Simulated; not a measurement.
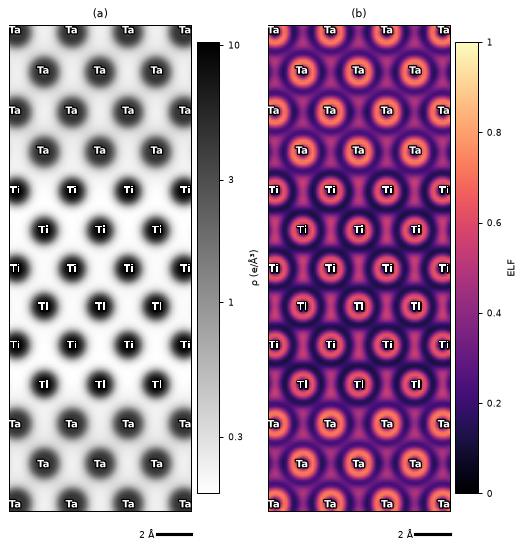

The picture shows: TaTi (interface cell). (a) valence electron density; (b) electron localisation function on the (100) plane of the calculation cell.

Computed without spin polarisation.

The calculation used DFT PBEsol, scalar-relativistic, plane waves, PAW.

**Describe what can be read from this map.**

The section cuts through Ta and Ti sites. Ti–Ti (2.75 Å): ρ at the midpoint is about 0.21 e/Å³; the ELF is about 0.15 at the midpoint (no shared electron pair shows on this line). Ta–Ti (2.81 Å): ρ is about 0.26 e/Å³ halfway; the ELF is about 0.25 at the midpoint: no localised pair shows between them. Ta–Ta (2.83 Å): ρ at the midpoint is about 0.32 e/Å³; the ELF is about 0.30 at the midpoint (no shared electron pair shows on this line). Ti–Ti (2.82 Å): the density is about 0.19 e/Å³ at the midpoint; the ELF is about 0.20 at the midpoint (no localised pair shows between them). Between the atoms the lowest density in this plane is 0.18 e/Å³. The features right at Ta and Ti lie inside the PAW spheres, where the map follows smoothed inner orbitals and isn't to be read closely.

Cost: a run of the PBEsol cell relaxation behind this (12 atoms in its input) needed 2.4 min on 2 threads of Intel Xeon 6975P-C (Granite Rapids), with a peak memory of 1.3 GiB. Launch command: `dft run input.yaml --threads 2 --pin off --max-ram 5120MiB --backend cpu --events-out ev --progress --plain --runs-dir out`. The host was shared with other jobs. The program was a development build.
